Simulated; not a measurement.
Consider Ti (slab).

```cif
data_structure
_symmetry_space_group_name_H-M 'P 1'
_symmetry_Int_Tables_number 1
_cell_length_a 2.9076
_cell_length_b 2.9076
_cell_length_c 23.2241
_cell_angle_alpha 90.000
_cell_angle_beta 90.000
_cell_angle_gamma 90.000
_cell_volume 196.35
loop_
_atom_site_label
_atom_site_type_symbol
_atom_site_fract_x
_atom_site_fract_y
_atom_site_fract_z
_atom_site_occupancy
Ti1 Ti 0.50000 0.50000 0.32294 1
Ti2 Ti 0.00000 0.00000 0.41147 1
Ti3 Ti 0.50000 0.50000 0.50000 1
Ti4 Ti 0.00000 0.00000 0.58853 1
Ti5 Ti 0.50000 0.50000 0.67706 1
```

Changed on purpose from its base cell (repeats removed: 1); not relaxed (largest force 0.8 eV/Å); computed without spin polarisation.

Theory: DFT PBE, scalar-relativistic, plane waves, PAW.

Q: What will maps of the valence pseudo-density and electron localisation function show?

A: Ti–Ti (2.91 Å): the density is about 0.18 e/Å³ at the midpoint; the ELF is about 0.20 at the midpoint (no shared electron pair shows on this line).

Q: Does the calculation make it a metal, or give it a gap?

A: It has no gap at the Fermi level in this calculation.

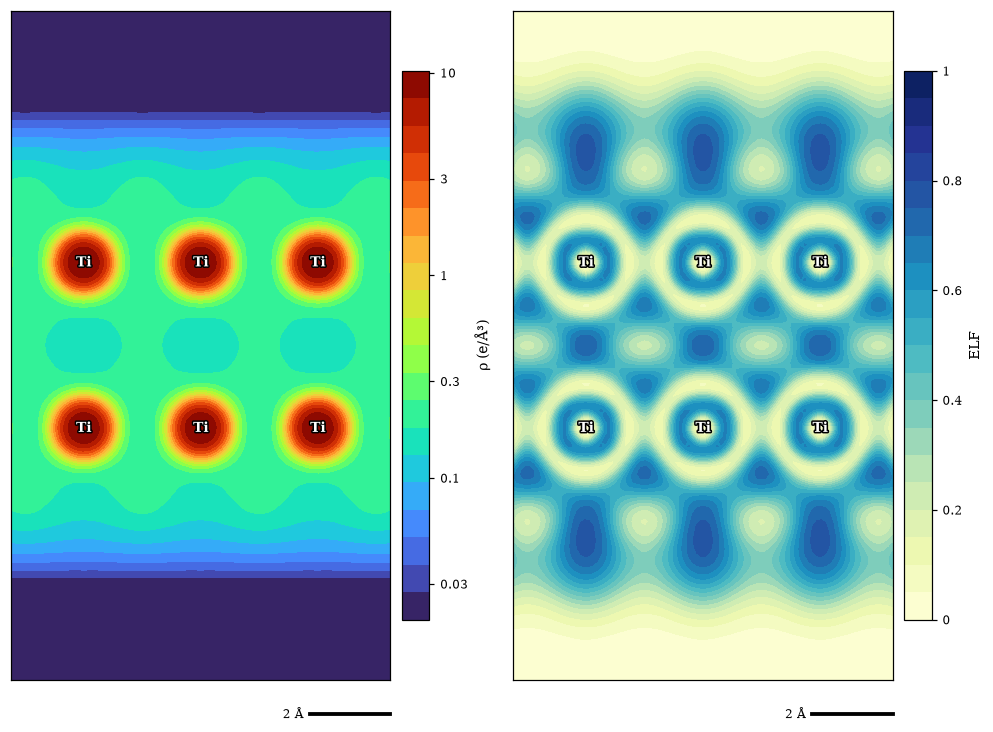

Computed valence pseudo-density and electron localisation function on the (010) plane of the calculation cell, a cut from vacuum to vacuum, in this order. 

Run time: the PBE single point behind this (5 atoms in its input) took 42 s on one thread of AMD EPYC 7R43 (Zen 3), with a peak memory of 0.48 GiB. The command was `dft run input.yaml --threads 1 --pin off --max-ram 2560MiB --backend cpu --events-out ev --progress --plain --runs-dir out`. The host was shared, and the program was a development build.
